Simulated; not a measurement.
## Electronic structure of CdS in real space

```cif
data_structure
_symmetry_space_group_name_H-M 'P 1'
_symmetry_Int_Tables_number 1
_cell_length_a 3.8491
_cell_length_b 3.8692
_cell_length_c 3.9103
_cell_angle_alpha 61.074
_cell_angle_beta 60.548
_cell_angle_gamma 60.616
_cell_volume 41.87
loop_
_atom_site_label
_atom_site_type_symbol
_atom_site_fract_x
_atom_site_fract_y
_atom_site_fract_z
_atom_site_occupancy
Cd1 Cd 0.99518 0.95919 0.00040 1
S1 S 0.50842 0.47481 0.49659 1
```

Space group P1; a cell that goes back to a database of computed crystals (as listed there, or changed since), not necessarily the ambient phase.

These are results of DFT r2SCAN, plane waves, PAW, not measurements.

The density is the valence pseudo-density of a PAW calculation; it isn't the true density close to the nuclei.

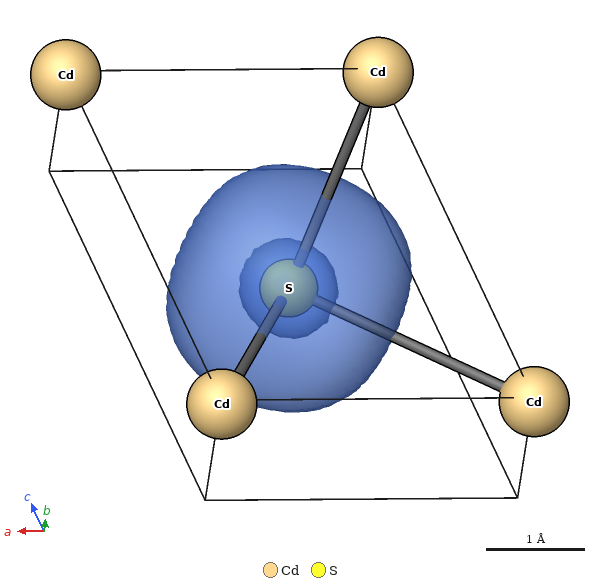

Figure 1. Isosurface of the electron localisation function at 0.65 (blue), seen at an oblique angle. Only the valence region is drawn (cores and ρ < 0.01 e/Å³ removed). Sticks mark near contacts.

Q: Identify the bonds, lone pairs and shells in this picture.

A: The surface consists of one region wrapped around S (its valence shell), counted in one cell of 2 atoms. Regions shared between cells count once. Along the contacts the grid gives the following. Cd–S (2.67 Å): the ELF peaks at about 0.85 in the valence shell of S, 0.8 Å from its nucleus, and drops to about 0.15 between the two atoms. Cd–S (2.72 Å): the ELF peaks at about 0.85 in the valence shell of S, 0.8 Å from its nucleus, and drops to about 0.10 between the two atoms.

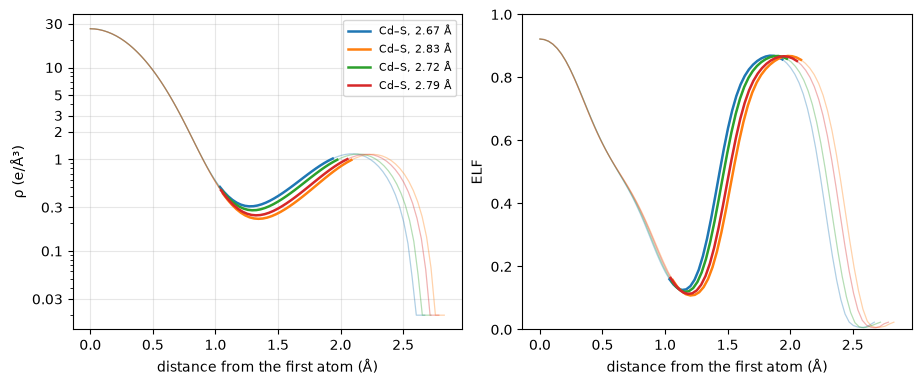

Figure 2. Valence pseudo-density and ELF along straight lines between neighbouring atoms. Thin, pale parts lie inside the atomic spheres.

Q: Compare the contacts.

A: Cd–S (2.67 Å): ρ at the midpoint is about 0.31 e/Å³; the ELF peaks at about 0.85 in the valence shell of S, 0.8 Å from its nucleus, and drops to about 0.15 between the two atoms.
Cd–S (2.83 Å): ρ at the midpoint is about 0.23 e/Å³; the ELF peaks at about 0.85 in the valence shell of S, 0.8 Å from its nucleus, and drops to about 0.10 between the two atoms.
Cd–S (2.72 Å): ρ is about 0.28 e/Å³ halfway; the ELF peaks at about 0.85 in the valence shell of S, 0.8 Å from its nucleus, and drops to about 0.10 between the two atoms.
Cd–S (2.79 Å): the density is about 0.25 e/Å³ at the midpoint; the ELF peaks at about 0.85 in the valence shell of S, 0.8 Å from its nucleus, and drops to about 0.10 between the two atoms.

Q: Metal or insulator at this level of theory?

A: It is gapped, with a Kohn–Sham gap of 1.4 eV on the k-point mesh (the band edges may lie off the mesh, which would make the gap smaller).

Time and hardware: the run behind this (2 atoms in its input) needed 5 s of wall time on one thread of Arm Neoverse V1. The host was shared, so the time is rough. The program was a development build.
